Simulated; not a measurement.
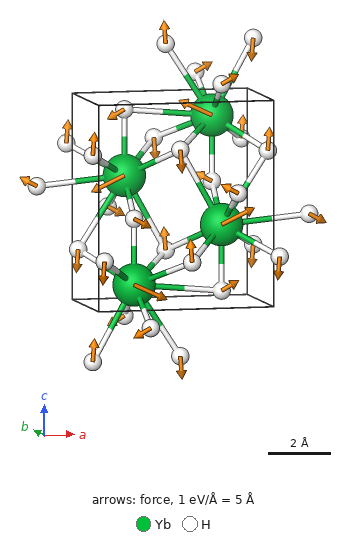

Starting geometry of crystalline YbH₂ (set up in Pnma) with the computed forces as orange arrows. The picture is a ball-and-stick view of the cell of the calculation, seen slightly off an axis.

Theory: DFT, PBE, plane-wave PAW, default files, scalar-relativistic. (plane-wave cutoff 420 eV; k-point mesh 6 × 9 × 5; occupations fermi dirac; smearing width 0.05 eV; no spin polarisation; atoms relaxed in a fixed cell; force threshold 0.02 eV/Å; at most 60 steps)

Is this structure relaxed? If not, where do the atoms go?

It isn't relaxed: the largest force vector, on Yb atoms, is 0.25 eV/Å. The final displacements have little in common with the starting forces (cosine between the two patterns 0.16). The largest moves, 0.58 Å, are those of H atoms. By element the largest moves are H 0.58 Å, Yb 0.11 Å. The lattice vectors keep their values. Some distances before and after: H–Yb 2.948 → 2.268 Å, H–Yb 2.841 → 3.333 Å, H–Yb 2.848 → 2.374 Å, H–Yb 2.495 → 2.599 Å. Among the angles between lasting bonds that change: Yb–H–Yb 177.0° → 155.9°, Yb–H–Yb 124.3° → 116.4°, Yb–H–Yb 111.0° → 105.1°. The space group stays Pnma (No. 62). Over 6 accepted moves (7 points after the start) the energy falls by 1.004 eV per cell of the calculation. The largest force component goes from 0.23 to 0.0082 eV/Å. The line search rejected the trial step at point 1 of the run, counted from 0. Cost: 4.9 min on 1 thread of Arm Neoverse V1, on a shared host, peak memory 0.72 GiB.

Limits of the set-up: 4f states are treated without a Hubbard U.
